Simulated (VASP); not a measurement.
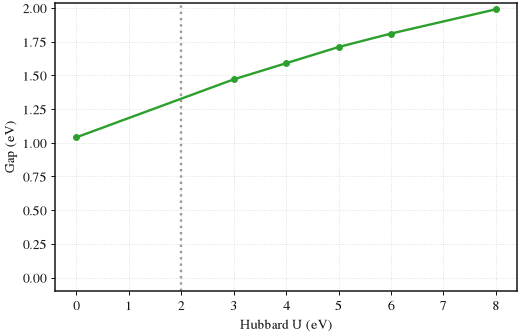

Band gap on the k mesh against U. One run is left out (dotted line).

System: Cs₂InAgCl₆, space group Fm-3m, 10 atoms in the primitive cell; cubic a = 10.469 Å. A Hubbard U on Ag d is varied. Level of theory: PBEsol, VASP PAW PBE potentials, release 64 (Cs_sv, In_d, Ag, Cl), no spin polarisation, no spin-orbit coupling, 4×4×4 k mesh, 520 eV cutoff, Fermi-Dirac smearing of 0.05 eV; code VASP 6.6.1.

| U (eV) | gap (eV) |
| --- | --- |
| 0 | 1.04 |
| 3 | 1.47 |
| 4 | 1.59 |
| 5 | 1.71 |
| 6 | 1.81 |
| 8 | 1.99 |

Question: Estimate the gap at U = 2 eV.

Answer: A parabola through the gapped points gives 1.34 eV; the run gives 1.34 eV.

The gap goes from 1.04 eV at U = 0 eV to 1.99 eV at U = 8 eV. For each eV of U it grows by 0.15 eV at first and by 0.09 eV at the end.

The PAW data sets were made with another functional. Spin-orbit coupling is left out, which matters for In. LDA, GGA and most meta-GGA functionals understate gaps. The size of a U depends on the program's projectors, so values don't carry over to other programs.

Wall-clock times with 10 atoms in the input: PBEsol single point, 3.5 min; PBEsol+U single point (6 runs), 3.4 to 4.7 min each. They ran on one MPI rank of Intel Xeon Platinum 8488C (Sapphire Rapids). Launch command: `mpirun -np 1 vasp_std > vasp.out`. Each time covers all that its run computed. The hosts were shared with other jobs, which can slow a run.
